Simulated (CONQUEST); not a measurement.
## SrGaSnH: molecular dynamics (part 3 of 4)

Continued. System: SrGaSnH (P3m1, 8 atoms in the cell). Method: Kohn-Sham DFT of a periodic cell, PBEint, PseudoDojo NC PBEsol, no spin polarisation (CONQUEST 1.3); 4×3×2 k-mesh, fermi-dirac of 0.1 eV. The structure derives from an entry of the Crystallography Open Database.

Geometry of the input (Å; fractional positions):
```
4.4829  0.0000  0.0000
0.0000  5.1912  0.0000
0.0000  0.0000  7.7646
Sn 0.0000  0.4521  0.6667
Sn 0.5000  0.4521  0.1667
Sr 0.0000  0.0000  0.0000
Sr 0.5000  0.0000  0.5000
Ga 0.0000  0.6006  0.3333
Ga 0.5000  0.6006  0.8333
H  0.0000  0.9366  0.3333
H  0.5000  0.9366  0.8333
```

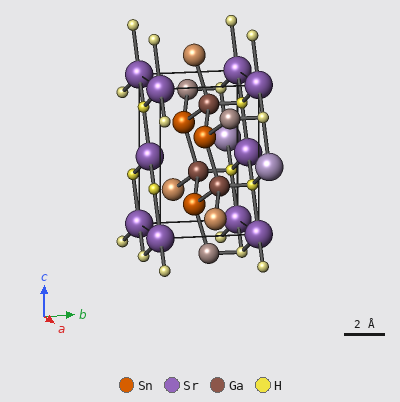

Figure 1. The geometry at step 0 of the log (ball-and-stick view of the cell of the calculation, seen slightly off an axis; neighbours outside the cell are drawn fainter).

Log, continued:
```
      PulayMixSC: Starting Pulay mixing, A_up =  0.500 A_dn =  0.500
      PulayMixSC: Spin non-polarised calculation.
          Harris-Foulkes Energy            :      -379.451762256967015 Ha
          Free Energy (E-TS)               :      -379.452017660040553 Ha
      PulayMixSC: Pulay iteration     1 residual:              0.78161E-05
      PulayMixSC: reached SCF residual of  0.78161E-05 after      1 iterations
      | Number of electrons      =        76.000000
      | GS Energy as E-(1/2)TS   =      -379.451889958503784 Ha
      | Free Energy as E-TS      =      -379.452017660040553 Ha
      |* Harris-Foulkes energy   =      -379.451762256967015 Ha
      |* DFT total energy        =      -379.451759485787818 Ha

      force: Maximum force :        0.02574718(Ha/a0) on atom         5 in y direction
      force: Force Residual:        0.01401381 Ha/a0
      force: Total stress:         -1.91098140    -3.65581929    -1.53071977 GPa
      force: Average pressure:      2.36584016 GPa

      get_E_and_F: Change in energy during last step of electronic optimisation: -0.37945E+03
    integrate_pt: second call

    MD step:     10 KE:         0.01469827 Ha IntEnergy:        -379.45176226 Ha TotalEnergy:        -379.43706399 Ha
    Ionic temperature       :    386.78444259 K
    Maximum force:               0.02574718 Ha/a0
    Force Residual:              0.01401381 Ha/a0
    Energy change:               0.00046518 Ha
    Conserved quantity H'   :   -379.43180651 Ha
    Components of conserved quantity
    Kinetic energy          :      0.01469827 Ha
    Potential energy        :   -379.45176226 Ha
    Nose-Hoover energy      :      0.00548587 Ha

      Simulation cell dimensions:     8.4715 a0 x     9.8099 a0 x    14.6730 a0

      Atomic coordinates (a0)
         Atom         X         Y         Z  Species
            1    8.4623    4.4237    9.7897        1
            2    4.2362    4.4701    2.4643        1
            3    8.4666    9.7891    0.0014        2
            4    4.2209    9.8039    7.3559        2
            5    0.0492    5.9068    4.8574        3
            6    4.2285    5.8740   12.1919        3
            7    8.3857    8.9317    5.0337        4
            8    4.1554    9.2031   11.9531        4
    get_T_and_KE: KE:     0.014588 Ha
    get_T_and_KE: T:    383.880765 K
    get_P_and_stress:  P:     2.600488 GPa
    get_P_and_stress: PV:     0.000000 Ha
    write_md_data: starting

    md_run: iteration    11
    integrate_pt: first call
    update_pos_and_box: starting

    Screened ion int: energy:    -287.148879368106 Ha

      PulayMixSC: Starting Pulay mixing, A_up =  0.500 A_dn =  0.500
      PulayMixSC: Spin non-polarised calculation.
          Harris-Foulkes Energy            :      -379.451411405074623 Ha
          Free Energy (E-TS)               :      -379.451671657176632 Ha
      PulayMixSC: Pulay iteration     1 residual:              0.53065E-05
      PulayMixSC: reached SCF residual of  0.53065E-05 after      1 iterations
      | Number of electrons      =        76.000000
      | GS Energy as E-(1/2)TS   =      -379.451541531125599 Ha
      | Free Energy as E-TS      =      -379.451671657176632 Ha
      |* Harris-Foulkes energy   =      -379.451411405074623 Ha
      |* DFT total energy        =      -379.451410143194039 Ha

      force: Maximum force :        0.02757932(Ha/a0) on atom         5 in y direction
      force: Force Residual:        0.01458448 Ha/a0
      force: Total stress:         -1.96987745    -3.69923978    -1.57871759 GPa
      force: Average pressure:      2.41594494 GPa

      get_E_and_F: Change in energy during last step of electronic optimisation: -0.37945E+03
    integrate_pt: second call

    MD step:     11 KE:         0.01414014 Ha IntEnergy:        -379.45141141 Ha TotalEnergy:        -379.43727127 Ha
    Ionic temperature       :    372.09733684 K
    Maximum force:               0.02757932 Ha/a0
    Force Residual:              0.01458448 Ha/a0
    Energy change:               0.00035085 Ha
    Conserved quantity H'   :   -379.43178540 Ha
    Components of conserved quantity
    Kinetic energy          :      0.01414014 Ha
    Potential energy        :   -379.45141141 Ha
    Nose-Hoover energy      :      0.00569475 Ha

      Simulation cell dimensions:     8.4715 a0 x     9.8099 a0 x    14.6730 a0

      Atomic coordinates (a0)
         Atom         X         Y         Z  Species
            1    8.4614    4.4226    9.7904        1
            2    4.2362    4.4734    2.4660        1
            3    8.4662    9.7872    0.0015        2
            4    4.2195    9.8034    7.3577        2
            5    0.0538    5.9078    4.8543        3
            6    4.2278    5.8721   12.1885        3
            7    8.3788    8.9301    5.0446        4
            8    4.1491    9.2041   11.9339        4
    get_T_and_KE: KE:     0.014039 Ha
    get_T_and_KE: T:    369.437171 K
    get_P_and_stress:  P:     2.641764 GPa
    get_P_and_stress: PV:     0.000000 Ha
    write_md_data: starting

    md_run: iteration    12
    integrate_pt: first call
    update_pos_and_box: starting

    Screened ion int: energy:    -287.149420825329 Ha

      PulayMixSC: Starting Pulay mixing, A_up =  0.500 A_dn =  0.500
      PulayMixSC: Spin non-polarised calculation.
          Harris-Foulkes Energy            :      -379.451193328050294 Ha
          Free Energy (E-TS)               :      -379.451457398976004 Ha
      PulayMixSC: Pulay iteration     1 residual:              0.87711E-05
      PulayMixSC: reached SCF residual of  0.87711E-05 after      1 iterations
      | Number of electrons      =        76.000000
      | GS Energy as E-(1/2)TS   =      -379.451325363513149 Ha
      | Free Energy as E-TS      =      -379.451457398976004 Ha
      |* Harris-Foulkes energy   =      -379.451193328050294 Ha
      |* DFT total energy        =      -379.451183733945527 Ha

      force: Maximum force :        0.02754727(Ha/a0) on atom         5 in y direction
      force: Force Residual:        0.01460774 Ha/a0
      force: Total stress:         -2.01915242    -3.66096379    -1.59391281 GPa
      force: Average pressure:      2.42467634 GPa

      get_E_and_F: Change in energy during last step of electronic optimisation: -0.37945E+03
    integrate_pt: second call

    MD step:     12 KE:         0.01372574 Ha IntEnergy:        -379.45119333 Ha TotalEnergy:        -379.43746759 Ha
    Ionic temperature       :    361.19250728 K
    Maximum force:               0.02754727 Ha/a0
    Force Residual:              0.01460774 Ha/a0
    Energy change:               0.00021808 Ha
    Conserved quantity H'   :   -379.43177284 Ha
    Components of conserved quantity
    Kinetic energy          :      0.01372574 Ha
    Potential energy        :   -379.45119333 Ha
    Nose-Hoover energy      :      0.00588634 Ha

      Simulation cell dimensions:     8.4715 a0 x     9.8099 a0 x    14.6730 a0

      Atomic coordinates (a0)
         Atom         X         Y         Z  Species
            1    8.4605    4.4215    9.7911        1
            2    4.2363    4.4768    2.4678        1
            3    8.4657    9.7854    0.0016        2
            4    4.2181    9.8029    7.3595        2
            5    0.0584    5.9088    4.8512        3
            6    4.2271    5.8702   12.1852        3
            7    8.3724    8.9338    5.0549        4
            8    4.1430    9.2049   11.9169        4
    get_T_and_KE: KE:     0.013633 Ha
    get_T_and_KE: T:    358.746152 K
    get_P_and_stress:  P:     2.643961 GPa
    get_P_and_stress: PV:     0.000000 Ha
    write_md_data: starting

    md_run: iteration    13
    integrate_pt: first call
    update_pos_and_box: starting

    Screened ion int: energy:    -287.151295646376 Ha

      PulayMixSC: Starting Pulay mixing, A_up =  0.500 A_dn =  0.500
      PulayMixSC: Spin non-polarised calculation.
          Harris-Foulkes Energy            :      -379.451097148552151 Ha
          Free Energy (E-TS)               :      -379.451369843685768 Ha
      PulayMixSC: Pulay iteration     1 residual:              0.12227E-04
          Harris-Foulkes Energy            :      -379.451095190999297 Ha
          Free Energy (E-TS)               :      -379.451364294639461 Ha
      PulayMixSC: Pulay iteration     2 residual:              0.71891E-05
      PulayMixSC: Reached SCF tolerance of  0.71891E-05 after      2 iterations
      | Number of electrons      =        76.000048
      | GS Energy as E-(1/2)TS   =      -379.451229742819351 Ha
      | Free Energy as E-TS      =      -379.451364294639461 Ha
      |* Harris-Foulkes energy   =      -379.451095190999297 Ha
      |* DFT total energy        =      -379.451085279423978 Ha

      force: Maximum force :        0.02614838(Ha/a0) on atom         5 in y direction
      force: Force Residual:        0.01420638 Ha/a0
      force: Total stress:         -2.08324903    -3.61454301    -1.60916363 GPa
      force: Average pressure:      2.43565189 GPa

      get_E_and_F: Change in energy during last step of electronic optimisation:  0.19576E-05
    integrate_pt: second call

    MD step:     13 KE:         0.01345022 Ha IntEnergy:        -379.45109519 Ha TotalEnergy:        -379.43764497 Ha
    Ionic temperature       :    353.94205690 K
    Maximum force:               0.02614838 Ha/a0
    Force Residual:              0.01420638 Ha/a0
    Energy change:               0.00009814 Ha
    Conserved quantity H'   :   -379.43175863 Ha
    Components of conserved quantity
    Kinetic energy          :      0.01345022 Ha
    Potential energy        :   -379.45109519 Ha
    Nose-Hoover energy      :      0.00606283 Ha

      Simulation cell dimensions:     8.4715 a0 x     9.8099 a0 x    14.6730 a0

      Atomic coordinates (a0)
         Atom         X         Y         Z  Species
            1    8.4597    4.4204    9.7917        1
            2    4.2364    4.4801    2.4695        1
            3    8.4652    9.7835    0.0017        2
            4    4.2167    9.8025    7.3613        2
            5    0.0629    5.9096    4.8482        3
            6    4.2264    5.8684   12.1819        3
            7    8.3663    8.9426    5.0645        4
            8    4.1374    9.2052   11.9022        4
    get_T_and_KE: KE:     0.013364 Ha
    get_T_and_KE: T:    351.681708 K
    get_P_and_stress:  P:     2.650618 GPa
    get_P_and_stress: PV:     0.000000 Ha
    write_md_data: starting

    md_run: iteration    14
    integrate_pt: first call
    update_pos_and_box: starting

    Screened ion int: energy:    -287.154364836548 Ha

      PulayMixSC: Starting Pulay mixing, A_up =  0.500 A_dn =  0.500
      PulayMixSC: Spin non-polarised calculation.
          Harris-Foulkes Energy            :      -379.451110557028301 Ha
          Free Energy (E-TS)               :      -379.451389706315240 Ha
      PulayMixSC: Pulay iteration     1 residual:              0.14742E-04
          Harris-Foulkes Energy            :      -379.451107659857598 Ha
          Free Energy (E-TS)               :      -379.451381973097000 Ha
      PulayMixSC: Pulay iteration     2 residual:              0.94054E-05
      PulayMixSC: Reached SCF tolerance of  0.94054E-05 after      2 iterations
      | Number of electrons      =        76.000048
      | GS Energy as E-(1/2)TS   =      -379.451244816477299 Ha
      | Free Energy as E-TS      =      -379.451381973097000 Ha
      |* Harris-Foulkes energy   =      -379.451107659857598 Ha
      |* DFT total energy        =      -379.451090809606228 Ha

      force: Maximum force :        0.02503816(Ha/a0) on atom         5 in y direction
      force: Force Residual:        0.01382551 Ha/a0
      force: Total stress:         -2.11902116    -3.52970455    -1.63512304 GPa
      force: Average pressure:      2.42794959 GPa

      get_E_and_F: Change in energy during last step of electronic optimisation:  0.28972E-05
    integrate_pt: second call

    MD step:     14 KE:         0.01329502 Ha IntEnergy:        -379.45110766 Ha TotalEnergy:        -379.43781264 Ha
    Ionic temperature       :    349.85808010 K
    Maximum force:               0.02503816 Ha/a0
    Force Residual:              0.01382551 Ha/a0
    Energy change:              -0.00001247 Ha
    Conserved quantity H'   :   -379.43174981 Ha
    Components of conserved quantity
    Kinetic energy          :      0.01329502 Ha
    Potential energy        :   -379.45110766 Ha
    Nose-Hoover energy      :      0.00622614 Ha

      Simulation cell dimensions:     8.4715 a0 x     9.8099 a0 x    14.6730 a0

      Atomic coordinates (a0)
         Atom         X         Y         Z  Species
            1    8.4588    4.4193    9.7924        1
            2    4.2365    4.4833    2.4711        1
            3    8.4648    9.7817    0.0017        2
            4    4.2153    9.8021    7.3631        2
            5    0.0674    5.9103    4.8452        3
            6    4.2257    5.8665   12.1786        3
            7    8.3606    8.9564    5.0734        4
            8    4.1321    9.2052   11.8900        4
    get_T_and_KE: KE:     0.013215 Ha
    get_T_and_KE: T:    347.760536 K
    get_P_and_stress:  P:     2.640519 GPa
    get_P_and_stress: PV:     0.000000 Ha
    write_md_data: starting

    md_run: iteration    15
    integrate_pt: first call
    update_pos_and_box: starting

    Screened ion int: energy:    -287.158440379162 Ha

      PulayMixSC: Starting Pulay mixing, A_up =  0.500 A_dn =  0.500
      PulayMixSC: Spin non-polarised calculation.
          Harris-Foulkes Energy            :      -379.451218351174930 Ha
          Free Energy (E-TS)               :      -379.451504665628704 Ha
      PulayMixSC: Pulay iteration     1 residual:              0.20530E-04
          Harris-Foulkes Energy            :      -379.451212615438067 Ha
          Free Energy (E-TS)               :      -379.451492159912675 Ha
      PulayMixSC: Pulay iteration     2 residual:              0.15061E-04
          Harris-Foulkes Energy            :      -379.451197621073106 Ha
          Free Energy (E-TS)               :      -379.451479613584127 Ha
      PulayMixSC: Pulay iteration     3 residual:              0.27531E-05
      PulayMixSC: Reached SCF tolerance of  0.27531E-05 after      3 iterations
      | Number of electrons      =        76.000061
      | GS Energy as E-(1/2)TS   =      -379.451338617328588 Ha
      | Free Energy as E-TS      =      -379.451479613584127 Ha
      |* Harris-Foulkes energy   =      -379.451197621073106 Ha
      |* DFT total energy        =      -379.451197332005052 Ha

      force: Maximum force :        0.02235885(Ha/a0) on atom         5 in y direction
      force: Force Residual:        0.01312365 Ha/a0
      force: Total stress:         -2.15617350    -3.41977351    -1.66026449 GPa
      force: Average pressure:      2.41207050 GPa

      get_E_and_F: Change in energy during last step of electronic optimisation:  0.14994E-04
    integrate_pt: second call

    MD step:     15 KE:         0.01323848 Ha IntEnergy:        -379.45119762 Ha TotalEnergy:        -379.43795915 Ha
    Ionic temperature       :    348.37008468 K
    Maximum force:               0.02235885 Ha/a0
    Force Residual:              0.01312365 Ha/a0
    Energy change:              -0.00008996 Ha
    Conserved quantity H'   :   -379.43173301 Ha
    Components of conserved quantity
    Kinetic energy          :      0.01323848 Ha
    Potential energy        :   -379.45119762 Ha
    Nose-Hoover energy      :      0.00637782 Ha

      Simulation cell dimensions:     8.4715 a0 x     9.8099 a0 x    14.6730 a0

      Atomic coordinates (a0)
         Atom         X         Y         Z  Species
            1    8.4580    4.4182    9.7931        1
            2    4.2365    4.4866    2.4728        1
            3    8.4643    9.7800    0.0018        2
            4    4.2140    9.8017    7.3648        2
            5    0.0719    5.9109    4.8423        3
            6    4.2250    5.8646   12.1753        3
            7    8.3554    8.9747    5.0815        4
            8    4.1273    9.2047   11.8803        4
    get_T_and_KE: KE:     0.013164 Ha
    get_T_and_KE: T:    346.417067 K
    get_P_and_stress:  P:     2.623819 GPa
    get_P_and_stress: PV:     0.000000 Ha
    write_md_data: starting

    BIBLIOGRAPHY: Please consider citing the following references in the conquest.bib file

    CONQUEST:         Bowler2002pt, Miyazaki2004, Nakata2020
    Basis:            Bowler2019
    DM:               Bowler:2006xr
    Pseudopotentials: Hamann2013, Bowler2019
    MD:               Arita2014, Martyna1996, Hirakawa2017
    XC references from LibXC:

    Warnings written to file Conquest_warnings; please check
```

File coord_next.dat:
```
      8.47145324409999922      0.00000000000000000      0.00000000000000000
      0.00000000000000000      9.80994625820000010      0.00000000000000000
      0.00000000000000000      0.00000000000000000     14.67298743219999935
       8
      0.99840628508091422      0.45038456764519680      0.66742128570442560     1  T  T  T
      0.50009697376680329      0.45735063830686301      0.16852754462112762     1  T  T  T
      0.99915362448772849      0.99694494524994337      0.00012226210670844     2  T  T  T
      0.49742968741513982      0.99916369505688885      0.50192897397240699     2  T  T  T
      0.00848690992422091      0.60254617853596804      0.33001228047527764     3  T  T  T
      0.49873634808656708      0.59781942526587128      0.82977919165377800     3  T  T  T
      0.98630242377980182      0.91485678485504363      0.34631456790225812     4  T  T  T
      0.48719644226356368      0.93830553124881377      0.80966916939744937     4  T  T  T
```

Trajectory as extended XYZ (Å, eV, eV/Å), 16 frames, from step=0 to step=15:
```
8
Lattice="4.4829 0.0000 0.0000 0.0000 5.1912 0.0000 0.0000 0.0000 7.7646" Properties=species:S:1:pos:R:3:forces:R:3 step=0 time_fs=0.0 energy=-10325.54362 temperature=600.0 pressure_GPa=0.37
Sn    0.0000    2.3469    5.1764    0.0000   0.0659  -0.0465
Sn    2.2414    2.3469    1.2941    0.0000   0.0659  -0.0465
Sr    0.0000    0.0000    0.0000    0.0000   0.3479  -0.0027
Sr    2.2414    0.0000    3.8823    0.0000   0.3479  -0.0027
Ga    0.0000    3.1178    2.5882    0.0000  -0.4509   0.1133
Ga    2.2414    3.1178    6.4705    0.0000  -0.4509   0.1133
H     0.0000    4.8621    2.5882    0.0000   0.0682  -0.0076
H     2.2414    4.8621    6.4705    0.0000   0.0682  -0.0076
```

Timing: the PBEint dynamics run behind this took 3.7 min on one thread of Intel Xeon Platinum 8488C (Sapphire Rapids). The host was shared with other jobs.
